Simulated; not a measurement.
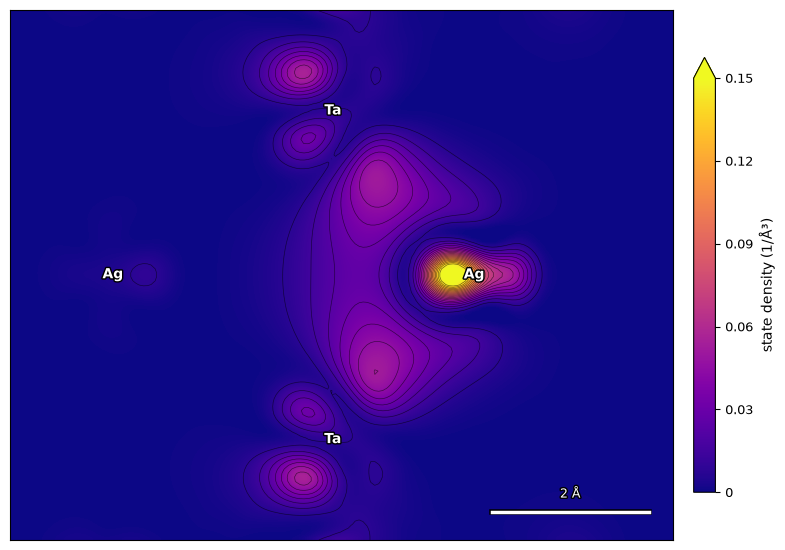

*An oxygen vacancy in TaAgO3 (40-site supercell, relaxed). Density of the Kohn–Sham states between −1.25 and −0.64 eV from the Fermi level (set midway between the highest filled and lowest empty level), scaled to one electron: a map on a plane through the defect site (centre) and two of its neighbours; periodic copies of the defect may show near the edges.*

Host space group Pm-3m; k mesh 2×2×2, Gaussian smearing of 0.05 eV; spin-polarised. The whole host distorts in the relaxation (its database cell isn't a minimum at this level), so more than the defect changes. The host cell comes from a database of computed structures, not from a measurement. Periodic copies of the defect are only 8.0 Å apart, so its states may overlap. The defect started at one place with small seeded moments; other sites and spin states weren't tried.

All numbers below come from DFT PBE, scalar-relativistic, plane waves, PAW.

The plotted fields are those of the smooth pseudo-waves, so they aren't physical inside the PAW spheres.

Q: Is this a localised defect state, and where does it sit?

A: The summed density of these states is localised: about 80 % of it stands above the even share that like atoms far from the site hold, and about 40 % lies on the three atoms within 2.1 Å of the site, out of 39. The largest shares are on one Ag atom 1.7 Å from the site (25 %), one Ag atom 2.4 Å from the site (10 %), one Ag atom 2.6 Å from the site (10 %) and two Ta atoms 2.1 Å from the site (15 % together).
- Shares are sums over atomic cells sized by the Bader volumes.
- Projected on a minimal set of atomic orbitals, a measure other than the cells, its character is O 2p (25 %), Ag 5s (25 %) and Ta 5d (25 %).
- The window holds 2 spin-orbitals, filled.
- The perfect supercell's gap on this k mesh is 1.7 eV (semilocal functionals narrow gaps, and a coarse mesh can miss the band edges).

Time and hardware: 4 timed runs behind this (inputs of 39 to 40 atoms) needed 8.1 s to 12 min of wall time each, on 4 threads of Arm Neoverse V1. Launch command: `dft run input.yaml --threads 4 --pin off --max-ram 10240MiB --backend cpu --events-out ev --progress --plain --runs-dir out`. The machines were shared with other jobs. The program was a development build.
